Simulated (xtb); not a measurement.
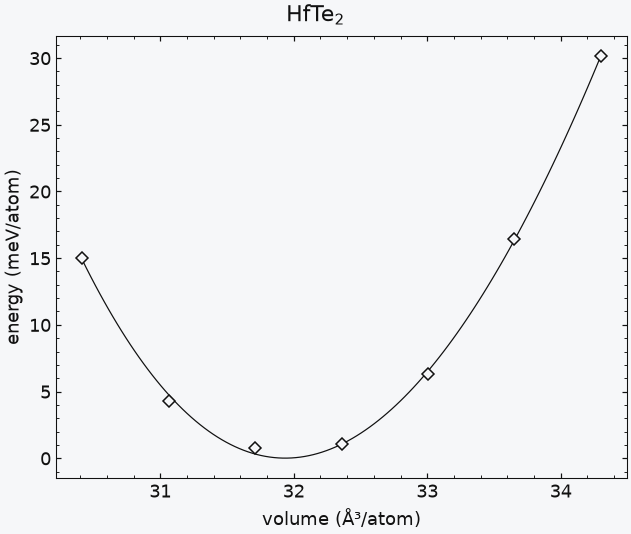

The plot gives the computed energy against volume for HfTe₂, space group P-3m1 (No. 164).

Cell as given: a = 3.992 Å, b = 3.992 Å, c = 7.032 Å, α = 90.00°, β = 90.00°, γ = 120.00°; 3 atoms.

Method: interatomic potential or force field; energies at scaled volumes of the given cell, shape and fractions fixed, counted from the fit's minimum, third-order Birch-Murnaghan fit (xtb 6.7.1).

- method: GFN-FF
- potentials: GFN FF

Give the values behind the plot as a table.

```json
{"volume (Å³/atom)": "30.42", "energy (meV/atom)": "14.99"}
{"volume (Å³/atom)": "31.06", "energy (meV/atom)": "4.29"}
{"volume (Å³/atom)": "31.71", "energy (meV/atom)": "0.80"}
{"volume (Å³/atom)": "32.36", "energy (meV/atom)": "1.03"}
{"volume (Å³/atom)": "33.00", "energy (meV/atom)": "6.28"}
{"volume (Å³/atom)": "33.65", "energy (meV/atom)": "16.45"}
{"volume (Å³/atom)": "34.30", "energy (meV/atom)": "30.15"}
```

Keep in mind: periodic GFN-FF energy per atom depends on the supercell; the atomic fractions, and in a volume scan the shape, are frozen while scaling, which makes layered, chain and framework solids too stiff.

Time and hardware: the xtb run behind this needed 0.35 s of wall time on one thread of Arm Neoverse N1. Launch command: `xtb POSCAR --gfnff --grad`. The host was shared, so the time is rough.
